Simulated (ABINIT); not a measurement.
AlAs: single-point calculation

AlAs (F-43m, 2 atoms in the cell), computed with Kohn-Sham DFT of a periodic cell, LDA, JTH PAW LDA v2.0, no spin polarisation (ABINIT 10.8.3).

The structure derives from an entry of the Crystallography Open Database.

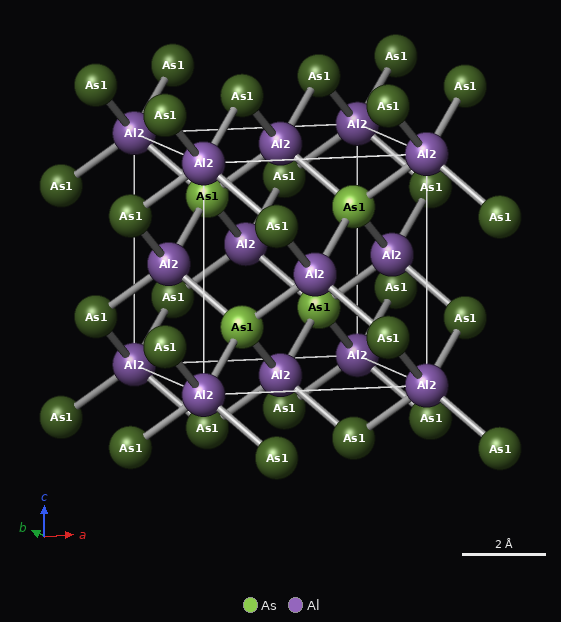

The input geometry (ball-and-stick view of the cell 4 times as large as that of the calculation, set on its symmetry axes, seen slightly off an axis; neighbours outside the cell are drawn fainter; atoms are numbered from 1 in the order of the input). Near neighbours in the crystal (not all of them lie inside the picture): As has 4 Al at 2.45 Å; Al has 4 As at 2.45 Å.

Key numbers:

- outcome: converged
- space group (tolerance 0.01 Å): F-43m (216)
- electrons treated: 18
- free energy: −3164.6479 eV
- Fermi energy: 5.272 eV
- gap on the k-point mesh: 1.35 eV
- pressure: −1.32 GPa
- largest force (length of the vector): under 0.001 eV/Å
- hardware: 1 thread of Arm Neoverse V1, 24 GiB of memory available, shared host
- wall time: 24 s
- peak memory: 0.1 GiB

Input file:
```
# Pseudopotentials
pp_dirpath "./"
pseudos "As.LDA_PW-JTH.xml, Al.LDA_PW-JTH.xml"

# Structure
acell 4.0027900669 4.0027900669 4.0027900669 Angstrom
rprim
     0.0000000000     0.7071067812     0.7071067812
     0.7071067812     0.0000000000     0.7071067812
     0.7071067812     0.7071067812     0.0000000000
ntypat 2
znucl 33 13
natom 2
typat 1 2
xred
     0.7500000000     0.7500000000     0.7500000000
     0.0000000000     0.0000000000     0.0000000000

# Plane-wave basis
ecut 544.227725 eV
pawecutdg 40.0

# k points
kptopt 1
ngkpt 10 10 10
nshiftk 1
shiftk 0.0 0.0 0.0

# Exchange and correlation
ixc 7

# Bands and occupations
nband 13
occopt 3
tsmear 0.00183747

# SCF cycle
nstep 100
tolvrs 1.0e-9

# Output
iomode 3
prtwf 0
prtden 0
prteig 0
prtebands 0
```

Launched with:
```bash
abinit run.abi > log 2>&1
```

Log:
```
.Version 10.8.3 of ABINIT
 Symmetries : space group F-4 3 m (#216); Bravais cF (face-center cubic)
================================================================================
 Values of the parameters that define the memory need of the present run
     intxc =       0    ionmov =       0      iscf =      17    lmnmax =      18
     lnmax =       6     mgfft =      32  mpssoang =       3    mqgrid =    3001
     natom =       2  nloc_mem =       2    nspden =       1   nspinor =       1
    nsppol =       1      nsym =      24    n1xccc =       1    ntypat =       2
    occopt =       3   xclevel =       1
       mpw =        1326          nfft =       32768          nkpt =          47
 PAW method is used; the additional fine FFT grid is defined by:
   mgfftf=        45    nfftf =     91125
================================================================================
================================================================================

--------------------------------------------------------------------------------
------------- Echo of variables that govern the present computation ------------
--------------------------------------------------------------------------------
 -outvars: echo values of preprocessed input variables --------
            acell      7.5641769659E+00  7.5641769659E+00  7.5641769659E+00 Bohr
              amu      7.49215900E+01  2.69815390E+01
             ecut      2.00000000E+01 Hartree
              ixc           7
         kptrlatt       10    0    0      0   10    0      0    0   10
          kptrlen      7.56417697E+01
            natom           2
            nband          13
            ngfft          32      32      32
          ngfftdg          45      45      45
             nkpt          47
            nstep         100
             nsym          24
           ntypat           2
           occopt           3
        pawecutdg      4.00000000E+01 Hartree
           prtden           0
        prtebands           0
           prteig           0
            prtwf           0
            rprim      0.0000000000E+00  7.0710678120E-01  7.0710678120E-01
                       7.0710678120E-01  0.0000000000E+00  7.0710678120E-01
                       7.0710678120E-01  7.0710678120E-01  0.0000000000E+00
          spgroup         216
           tolvrs      1.00000000E-09
           tsmear      1.83747000E-03 Hartree
            typat      1  2
           useylm           1
           xangst      4.2456000000E+00  4.2456000000E+00  4.2456000000E+00
                       0.0000000000E+00  0.0000000000E+00  0.0000000000E+00
            xcart      8.0230212402E+00  8.0230212402E+00  8.0230212402E+00
                       0.0000000000E+00  0.0000000000E+00  0.0000000000E+00
             xred      7.5000000000E-01  7.5000000000E-01  7.5000000000E-01
                       0.0000000000E+00  0.0000000000E+00  0.0000000000E+00
            znucl       33.00000   13.00000

================================================================================

 chkinp: Checking input parameters for consistency.

================================================================================
== DATASET  1 ==================================================================

--- !DatasetInfo
iteration_state: {dtset: 1, }
dimensions: {natom: 2, nkpt: 47, mband: 13, nsppol: 1, nspinor: 1, nspden: 1, mpw: 1326, }
cutoff_energies: {ecut:  20.0, pawecutdg:  40.0, }
electrons: {nelect:   1.80000000E+01, charge:   0.00000000E+00, occopt:   3.00000000E+00, tsmear:   1.83747000E-03, }
meta: {optdriver: 0, ionmov: 0, optcell: 0, iscf: 17, paral_kgb: 0, }
...

 Exchange-correlation functional for the present dataset will be:
  LDA: Perdew-Wang 92 LSD fit to Ceperley-Alder data - ixc=7
  J.P.Perdew and Y.Wang, PRB 45, 13244 (1992)

 Real(R)+Recip(G) space primitive vectors, cartesian coordinates (Bohr,Bohr^-1):
 R(1)=  0.0000000  5.3486808  5.3486808  G(1)= -0.0934810  0.0934810  0.0934810
 R(2)=  5.3486808  0.0000000  5.3486808  G(2)=  0.0934810 -0.0934810  0.0934810
 R(3)=  5.3486808  5.3486808  0.0000000  G(3)=  0.0934810  0.0934810 -0.0934810
 Unit cell volume ucvol=  3.0603426E+02 bohr^3
 Angles (23,13,12)=  6.00000000E+01  6.00000000E+01  6.00000000E+01 degrees

 Coarse grid specifications (used for wave-functions):

 getcut: wavevector=  0.0000  0.0000  0.0000  ngfft=  32  32  32
         ecut(hartree)=     20.000   => boxcut(ratio)=   2.10140

 Fine grid specifications (used for densities):

 getcut: wavevector=  0.0000  0.0000  0.0000  ngfft=  45  45  45
         ecut(hartree)=     40.000   => boxcut(ratio)=   2.04313

--- Pseudopotential description ------------------------------------------------
- pspini: atom type   1  psp file is ./As.LDA_PW-JTH.xml
 Pseudopotential format is: paw10
 basis_size (lnmax)=  6 (lmn_size= 18), orbitals=   0   0   1   1   2   2
 Spheres core radius: rc_sph= 2.10391912
 Shapefunction is BESSEL type: shapef(r,l)=aa(1,l)*jl(q(1,l)*r)+aa(2,l)*jl(q(2,l)*r)
 Radius for shape functions =  1.70360438
 Compensation charge density is not taken into account in XC energy/potential

- pspini: atom type   2  psp file is ./Al.LDA_PW-JTH.xml
 Pseudopotential format is: paw10
 basis_size (lnmax)=  4 (lmn_size=  8), orbitals=   0   0   1   1
 Spheres core radius: rc_sph= 1.90363307
 Shapefunction is SIN type: shapef(r)=[sin(pi*r/rshp)/(pi*r/rshp)]**2
 Radius for shape functions =  1.60786206
 Compensation charge density is not taken into account in XC energy/potential

   3.15519731E+02                                ecore*ucvol(ha*bohr**3)
--------------------------------------------------------------------------------

================================================================================

--- !BeginCycle
iteration_state: {dtset: 1, }
solver: {iscf: 17, nstep: 100, nline: 4, wfoptalg: 10, }
tolerances: {tolvrs: 1.00E-09, }
...

     iter   Etot(hartree)      deltaE(h)  residm     nres2
 ETOT  1  -115.80512587415    -1.158E+02 4.218E+01 1.858E+00
 ETOT  2  -116.30313230243    -4.980E-01 2.264E-02 1.052E+00
 ETOT  3  -116.29874942891     4.383E-03 1.102E-02 6.238E-02
 ETOT  4  -116.29874908542     3.435E-07 7.089E-04 3.271E-02
 ETOT  5  -116.29866666293     8.242E-05 9.596E-05 6.541E-04
 ETOT  6  -116.29866775668    -1.094E-06 8.810E-06 3.446E-04
 ETOT  7  -116.29866650606     1.251E-06 5.462E-06 1.385E-05
 ETOT  8  -116.29866648484     2.122E-08 5.381E-07 6.066E-07
 ETOT  9  -116.29866648559    -7.497E-10 3.623E-07 7.365E-08
 ETOT 10  -116.29866648528     3.087E-10 4.436E-08 3.062E-09
 ETOT 11  -116.29866648529    -4.746E-12 2.585E-08 5.620E-10

 At SCF step   11       nres2   =  5.62E-10 < tolvrs=  1.00E-09 =>converged.

 Cartesian components of stress tensor (hartree/bohr^3)
  sigma(1 1)=  4.48737655E-05  sigma(3 2)=  0.00000000E+00
  sigma(2 2)=  4.48737655E-05  sigma(3 1)=  0.00000000E+00
  sigma(3 3)=  4.48737655E-05  sigma(2 1)=  0.00000000E+00

--- !ResultsGS
iteration_state: {dtset: 1, }
comment   : Summary of ground state results
lattice_vectors:
- [  0.0000000,   5.3486808,   5.3486808, ]
- [  5.3486808,   0.0000000,   5.3486808, ]
- [  5.3486808,   5.3486808,   0.0000000, ]
lattice_lengths: [   7.56418,    7.56418,    7.56418, ]
lattice_angles: [ 60.000,  60.000,  60.000, ] # degrees, (23, 13, 12)
lattice_volume:   3.0603426E+02
convergence: {deltae: -4.746E-12, res2:  5.620E-10, residm:  2.585E-08, diffor: null, }
etotal    :  -1.16298666E+02
entropy   :   0.00000000E+00
fermie    :   1.93752084E-01
cartesian_stress_tensor: # hartree/bohr^3
- [  4.48737655E-05,   0.00000000E+00,   0.00000000E+00, ]
- [  0.00000000E+00,   4.48737655E-05,   0.00000000E+00, ]
- [  0.00000000E+00,   0.00000000E+00,   4.48737655E-05, ]
pressure_GPa:  -1.3202E+00
xred      :
- [  7.5000E-01,   7.5000E-01,   7.5000E-01, As]
- [  0.0000E+00,   0.0000E+00,   0.0000E+00, Al]
cartesian_forces: # hartree/bohr
- [  0.00000000E+00,   6.39110346E-31,  -7.86597349E-31, ]
- [  0.00000000E+00,  -6.39110346E-31,   7.86597349E-31, ]
force_length_stats: {min:   1.01350749E-30, max:   1.01350749E-30, mean:   1.01350749E-30, }
...

 Integrated electronic density in atomic spheres:
 ------------------------------------------------
 Atom  Sphere_radius  Integrated_density
    1        2.10392         12.78797438
    2        1.90363          0.75823696

================================================================================

 ----iterations are completed or convergence reached----

 Mean square residual over all n,k,spin=   87.901E-12; max=  25.851E-09
 reduced coordinates (array xred) for    2 atoms
       0.750000000000      0.750000000000      0.750000000000
       0.000000000000      0.000000000000      0.000000000000
 rms dE/dt=  4.4728E-30; max dE/dt=  8.4145E-30; dE/dt below (all hartree)
    1       0.000000000000      0.000000000000      0.000000000000
    2      -0.000000000000      0.000000000000      0.000000000000

 cartesian coordinates (angstrom) at end:
    1      4.24560000003749     4.24560000003749     4.24560000003749
    2      0.00000000000000     0.00000000000000     0.00000000000000

 cartesian forces (hartree/bohr) at end:
    1      0.00000000000000     0.00000000000000    -0.00000000000000
    2      0.00000000000000    -0.00000000000000     0.00000000000000
 frms,max,avg= 5.8514882E-31 7.8659735E-31   0.000E+00  0.000E+00  0.000E+00 h/b

 cartesian forces (eV/Angstrom) at end:
    1      0.00000000000000     0.00000000000000    -0.00000000000000
    2      0.00000000000000    -0.00000000000000     0.00000000000000
 frms,max,avg= 3.0089562E-29 4.0448462E-29   0.000E+00  0.000E+00  0.000E+00 e/A
 length scales=  7.564176965945  7.564176965945  7.564176965945 bohr
              =  4.002790066900  4.002790066900  4.002790066900 angstroms
 Fermi (or HOMO) energy (hartree) =   0.19375   Average Vxc (hartree)=  -0.33198
 Eigenvalues (hartree) for nkpt=  47  k points:
 kpt#   1, nband= 13, wtk=  0.00100, kpt=  0.0000  0.0000  0.0000 (reduced coord)
  -1.09949   -1.09949   -1.09949   -1.09915   -1.09915   -0.26976    0.16820    0.16820
   0.16820    0.23580    0.32478    0.32478    0.32478
      occupation numbers for kpt#   1
   2.00000    2.00000    2.00000    2.00000    2.00000    2.00000    2.00000    2.00000
   2.00000    0.00000    0.00000    0.00000    0.00000
 prteigrs : prtvol=0 or 1, do not print more k-points.

--- !EnergyTerms
iteration_state     : {dtset: 1, }
comment             : Components of total free energy in Hartree
kinetic             :  4.83185389718492E+00
hartree             :  4.03590405165875E+01
xc                  : -3.23362199826504E+00
Ewald energy        : -5.35193629849963E+01
psp_core            :  1.03099480779346E+00
local_psp           : -1.05323308865616E+02
PAW spherical_terms : -4.44263995934443E-01
internal            : -1.16298668623245E+02
'-kT*entropy'       : -6.90383995659161E-10
total_energy        : -1.16298668623936E+02
total_energy_eV     : -3.16464799181927E+03
...

--- !EnergyTermsDC
iteration_state     : {dtset: 1, }
comment             : '"Double-counting" decomposition of free energy'
band_energy         : -1.10270971785196E+01
Ewald energy        : -5.35193629849963E+01
psp_core            :  1.03099480779346E+00
xc_dc               : -3.96932989146552E+01
PAW spherical_terms : -1.30899022142210E+01
internal            : -1.16298666484599E+02
'-kT*entropy'       : -6.90383995659161E-10
total_energy_dc     : -1.16298666485289E+02
total_energy_dc_eV  : -3.16464793362372E+03
...

--- !EnergyTermsWithPAWCore
iteration_state     : {dtset: 1, }
comment             : 'Components of total free energy, including PAW core contributions'
Total energy        : -2.49990613865620E+03
Total energy DC     : -2.49990613651755E+03
Total energy (eV)   : -6.80259115176727E+04
Total energy DC (eV): -6.80259114594772E+04
...

 Cartesian components of stress tensor (hartree/bohr^3)
  sigma(1 1)=  4.48737655E-05  sigma(3 2)=  0.00000000E+00
  sigma(2 2)=  4.48737655E-05  sigma(3 1)=  0.00000000E+00
  sigma(3 3)=  4.48737655E-05  sigma(2 1)=  0.00000000E+00

-Cartesian components of stress tensor (GPa)         [Pressure= -1.3202E+00 GPa]
- sigma(1 1)=  1.32023176E+00  sigma(3 2)=  0.00000000E+00
- sigma(2 2)=  1.32023176E+00  sigma(3 1)=  0.00000000E+00
- sigma(3 3)=  1.32023176E+00  sigma(2 1)=  0.00000000E+00

== END DATASET(S) ==============================================================
================================================================================

 -outvars: echo values of variables after computation  --------
            acell      7.5641769659E+00  7.5641769659E+00  7.5641769659E+00 Bohr
           etotal     -1.1629866649E+02
            fcart      0.0000000000E+00  6.3911034639E-31 -7.8659734940E-31
                       0.0000000000E+00 -6.3911034639E-31  7.8659734940E-31
            rprim      0.0000000000E+00  7.0710678120E-01  7.0710678120E-01
                       7.0710678120E-01  0.0000000000E+00  7.0710678120E-01
                       7.0710678120E-01  7.0710678120E-01  0.0000000000E+00
           strten      4.4873765522E-05  4.4873765522E-05  4.4873765522E-05
                       0.0000000000E+00  0.0000000000E+00  0.0000000000E+00
           xangst      4.2456000000E+00  4.2456000000E+00  4.2456000000E+00
                       0.0000000000E+00  0.0000000000E+00  0.0000000000E+00
             xred      7.5000000000E-01  7.5000000000E-01  7.5000000000E-01
                       0.0000000000E+00  0.0000000000E+00  0.0000000000E+00
 Calculation completed.
```
